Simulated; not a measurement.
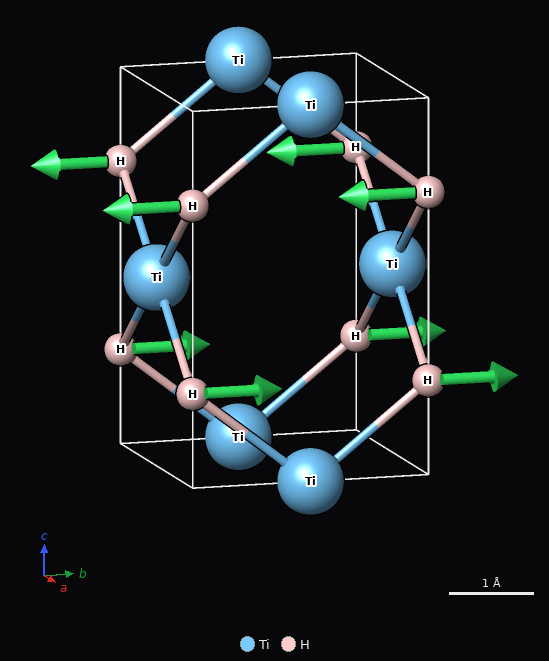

One vibrational mode of solid TiH at the zone centre. The green arrows give the relative displacements of the atoms. Style: ball-and-stick. Shown: the cell of the calculation, slightly off an axis.

All numbers below come from DFT PBE, scalar-relativistic, plane waves, PAW. Settings: plane-wave cutoff 420 eV; k-point mesh 16 × 16 × 10; occupations fermi dirac; smearing width 0.15 eV; no spin polarisation.

The frequencies depend somewhat on the k-mesh and the smearing.

What mode is this, and where does it lie in the spectrum?

This is the E_g mode (doubly degenerate; one member of the set is drawn) at 1294 cm⁻¹, optical level 4 of 6, counted from below, Raman-active by symmetry. The Ti atoms stay at rest; atoms of one kind move against one another, with no net shift of their sublattice; it stretches short H–Ti bonds (1.87 Å).

Cost: the PBE phonon run behind this needed 2 min (wall time) on one thread of Intel Xeon Platinum 8488C (Sapphire Rapids), with a peak memory of 1.4 GiB. The host was shared, and the program was a development build.
